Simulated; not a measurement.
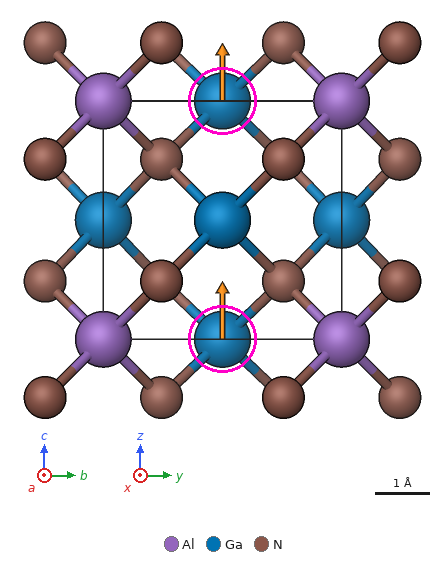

A crystal of AlGa₃N₄ (P-43m): Ga2 (one in each cell of 8 atoms) is moved along Cartesian [0 0 1], all else fixed. The picture shows the reference cell. The orange arrows give the direction of positive displacement. The ringed atoms are those of the scanned coordinate. The picture is a ball-and-stick view of the cell of the calculation, seen along the a axis.

Theory: DFT PBEsol, scalar-relativistic, plane waves, PAW. Settings: plane-wave cutoff 420 eV; k-point mesh 6 × 6 × 6; occupations gaussian; smearing width 0.05 eV; no spin polarisation. Energies (free energies at the smearing named) are counted from the cell as listed in its source, which wasn't relaxed.

```
Al Ga N
1.0
     4.47169    0.00000    0.00000
     0.00000    4.47169    0.00000
     0.00000    0.00000    4.47169
Al Ga N
1 3 4
Direct
  0.00000 0.00000 0.00000
  0.50000 0.50000 0.00000
  0.50000 0.00000 0.50000
  0.00000 0.50000 0.50000
  0.75571 0.75571 0.24429
  0.75571 0.24429 0.75571
  0.24429 0.75571 0.75571
  0.24429 0.24429 0.24429
```

### Give the energy at each point (the displacement: −0.1000, −0.0750, −0.0500, −0.0250, 0.0000, 0.0125, 0.0250, 0.0375, 0.0500, 0.0625, 0.0750, 0.0875, 0.1000 Å).

```csv
displacement (Å),ΔE (meV/cell)
−0.1000,85.0
−0.0750,47.9
−0.0500,21.3
−0.0250,5.3
0.0000,0.0
0.0125,1.3
0.0250,5.3
0.0375,12.0
0.0500,21.3
0.0625,33.3
0.0750,47.9
0.0875,65.1
0.1000,85.0
```

Points that are alike by symmetry were computed once.

The lowest computed point lies at the displacement 0.00 Å (0.0 meV/cell). At the ends of the scan the energy is 85.0 meV/cell (−0.10 Å) and 85.0 meV/cell (0.10 Å). A fit over the points gives a curvature at zero of about 17 eV/Å². The well is symmetric. The distortion takes the space group from P-43m to Cmm2.

Timing: 9 of the runs behind this (PBEsol single point; inputs of 8 atoms) took 2.9 to 11 s of wall time each (median 8 s), on 2 threads of Arm Neoverse V2. Launch command: `dft run input.yaml --threads 2 --pin off --max-ram 5120MiB --backend cpu --events-out ev --progress --plain --runs-dir out`. The hosts were shared, and the program was a development build.
